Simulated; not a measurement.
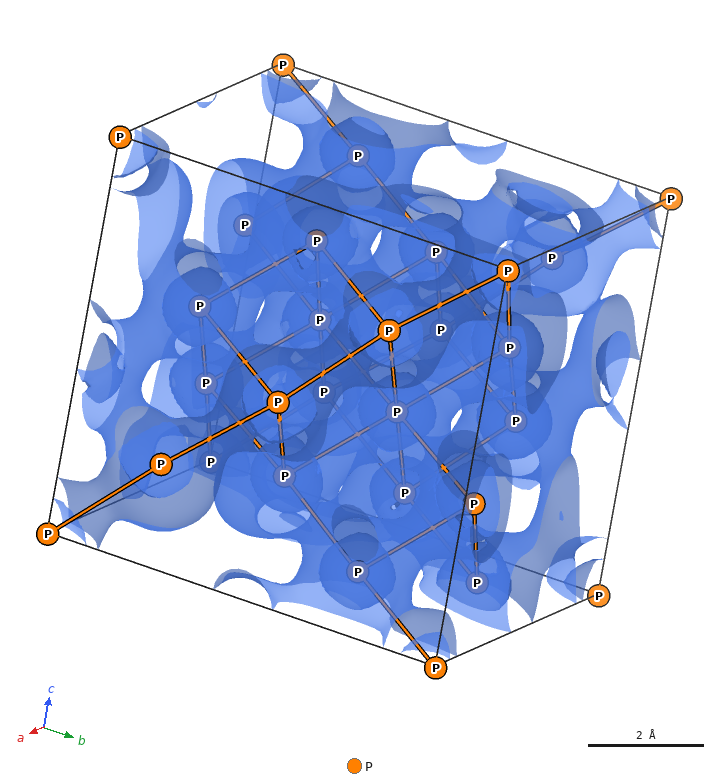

P (cell with a defect). Isosurface of the electron localisation function at 0.65 (blue), seen slightly off an axis. Only the valence region is drawn (cores and ρ < 0.01 e/Å³ removed). Sticks mark near contacts.

Computed without spin polarisation.

The calculation used an electronic-structure code, DFT PBE+D3(BJ), scalar-relativistic, plane waves, PAW.

Core electrons are frozen (PAW), and the valence fields are smoothed inside the atomic spheres.

**What do the ELF domains correspond to?**

The surface consists of one network that runs through the whole crystal, counted in one cell of 19 atoms. Any copies at cell faces, edges or corners count once. There are no localised bonds or lone pairs at this value.

Values along some short contacts:
P–P (2.28 Å): the ELF peaks at about 0.90 between the atoms. P–P (2.35 Å): the ELF peaks at about 0.90 between the atoms.

**Does the calculation make it a metal, or give it a gap?**

It is metallic or semimetallic at this level of theory: no gap opens.

Time and hardware: the PBE+D3(BJ) relaxation behind this (19 atoms in its input) took 26 s of wall time on 4 threads of Arm Neoverse V2, with a peak memory of 0.91 GiB. The host was shared, so the time is rough. The program was a development build.
